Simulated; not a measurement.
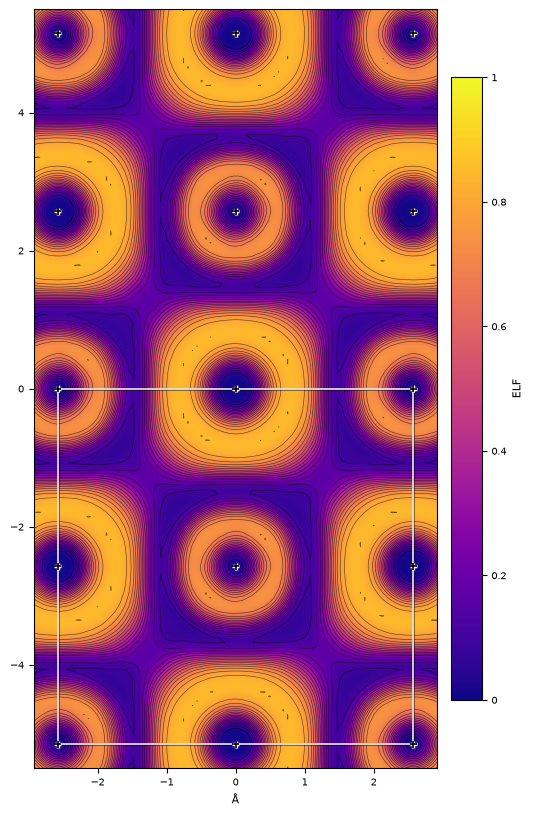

The ELF on a plane through atoms (crosses mark nuclei in the plane).

The calculation used DFT, PBEsol, PAW with the program's default frozen-core files, scalar-relativistic; relaxation of cell and atoms.

Candidates:
A. Ge, a = 5.68 Å, b = 5.68 Å, c = 5.68 Å, α = 90.00°, β = 90.00°, γ = 90.00°. Space group Fd-3m.
B. ScS, a = 5.15 Å, b = 5.15 Å, c = 5.15 Å, α = 90.00°, β = 90.00°, γ = 90.00°. Space group Fm-3m; computed without spin polarisation.
C. GaP, a = 3.77 Å, b = 3.77 Å, c = 5.53 Å, α = 90.00°, β = 90.00°, γ = 90.00°. Space group I-4m2; changed on purpose from its base cell (in-plane strain -0.02, out-of-plane length and atoms relaxed by PAW); computed pressure about 2 GPa in this cell.

Which candidate gave the map?

Candidate B: ScS on the (001) plane of the conventional cell, which holds Sc and S. Sc–S (2.57 Å): the ELF peaks at about 0.85 in the valence shell of S, 0.8 Å from its nucleus, and is about 0.30 at the midpoint.

Timing: 3 timed runs behind this (PBEsol relaxation; inputs of 2 atoms) needed 5 to 5.4 s of wall time each, on 1 to 2 threads of Arm Neoverse V2 or Intel Xeon 6975P-C (Granite Rapids). The hosts were shared, and the program was a development build.
